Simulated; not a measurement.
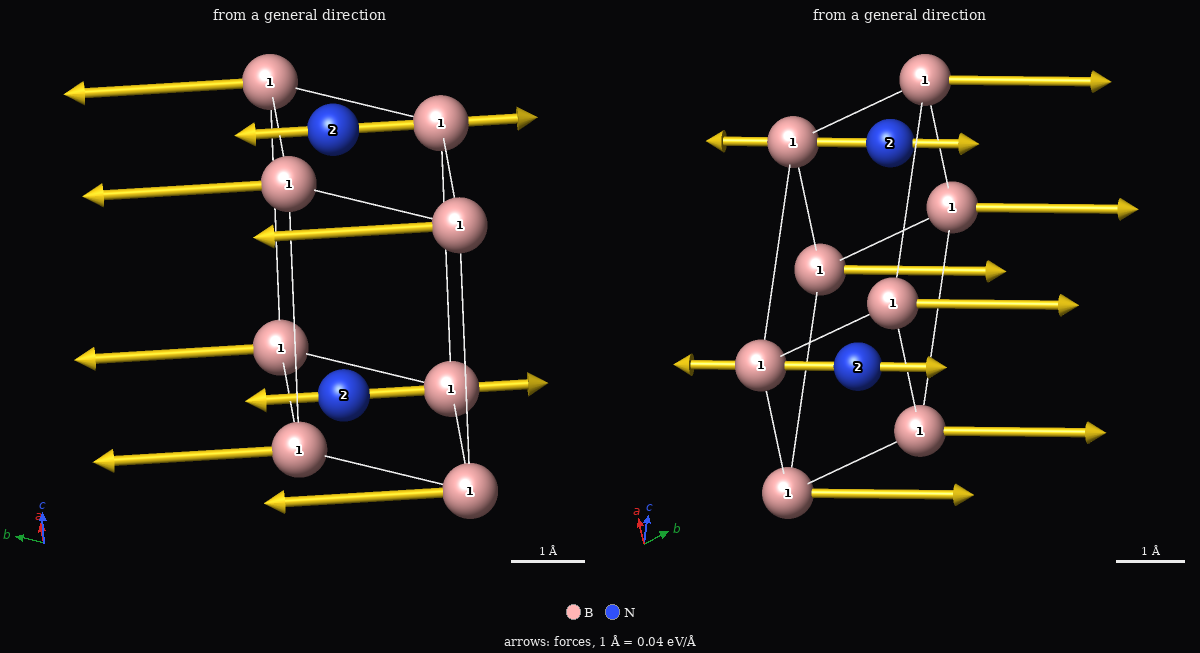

Crystal structure, spheres-only style, seen from two general directions. Atoms at the boundary of the cell (the run's own, in a reduced setting) (the box) are drawn once for each face, edge or corner they touch. The arrows are the computed forces on the atoms.

System: BN. Theory: DFT PBE+D3(BJ), scalar-relativistic, plane waves, PAW. Numerical settings: plane waves up to 420 eV, k-points about 0.25 Å⁻¹ apart, Gaussian smearing of 0.05 eV, no spin polarisation.

**Is the structure at a minimum of the energy?**

No. The atoms still feel forces of up to about 0.1 eV/Å, above a usual threshold of 0.01 to 0.03 eV/Å.

**Which atom carries the strongest force?**

B1 and N2, about 0.1 eV/Å.

The model was built from a structure listed in the Materials Project. The cell was then strained or its atoms displaced on purpose. It went into a calculation with the program.

Timing: the PBE+D3(BJ) single point behind this (2 atoms in its input) took 5.7 s on one thread (processor not recorded). Launch command: `dft run input.yaml --threads 1 --pin off --max-ram 1228MiB --backend cpu --events-out ev --progress --plain --runs-dir out`. The program was a development build.
